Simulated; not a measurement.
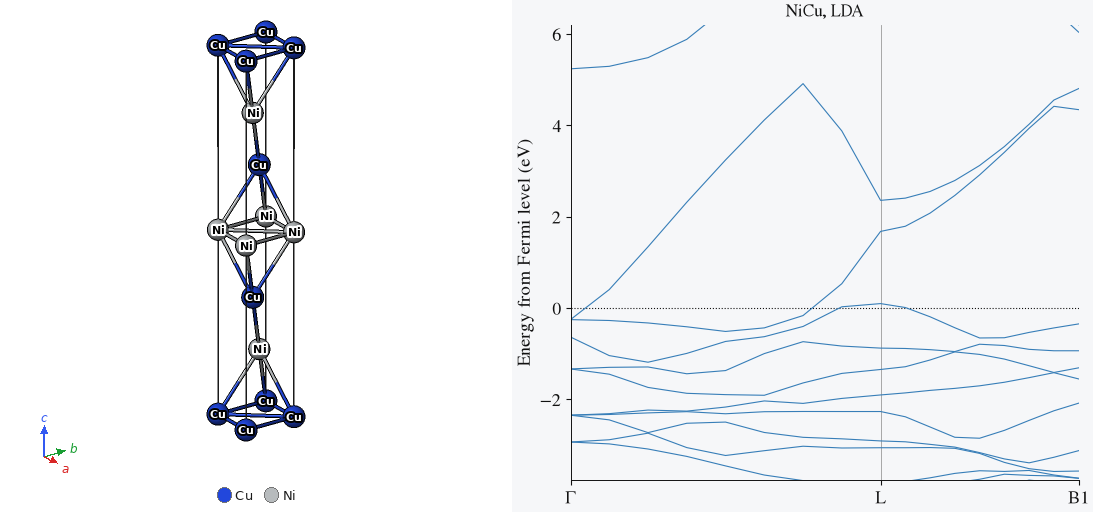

Describe the figure.

Band structure of NiCu, space group R-3m, 2 atoms in the primitive cell (a = 2.478 Å, c = 12.215 Å (hexagonal axes)), beside the structure. Method: LDA, all-electron LAPW, collinear spin, ferromagnetic start that ends with little or no moment, no spin-orbit coupling, 9×9×9 k mesh, Fermi-Dirac smearing of 0.05 eV. Energies are counted from the Fermi level.

A metal: bands cross the Fermi level along this path. Bands cross the Fermi level on every line of the path. At L the nearest levels lie 0.88 eV below and 0.10 eV above the Fermi level.

The k mesh is thin for a metal, so its Fermi level is uncertain. The cell is at −9 GPa in this functional. The cell comes from a database of computed structures, and whether it is the stable form of this composition wasn't checked. Bands are joined in order of energy, so crossings between the computed points show as kinks or gaps. In reduced coordinates of the cell that was run, L is (0.5, 0, 0) and B1 is (0.5, 0.187, −0.187).

Run time: the LDA band structure behind this (2 atoms in its input) needed 18 s (wall time) on 2 threads of Intel Xeon 6975P-C (Granite Rapids), with a peak memory of 0.62 GiB. The host was shared, so the time is rough. The program was a development build.
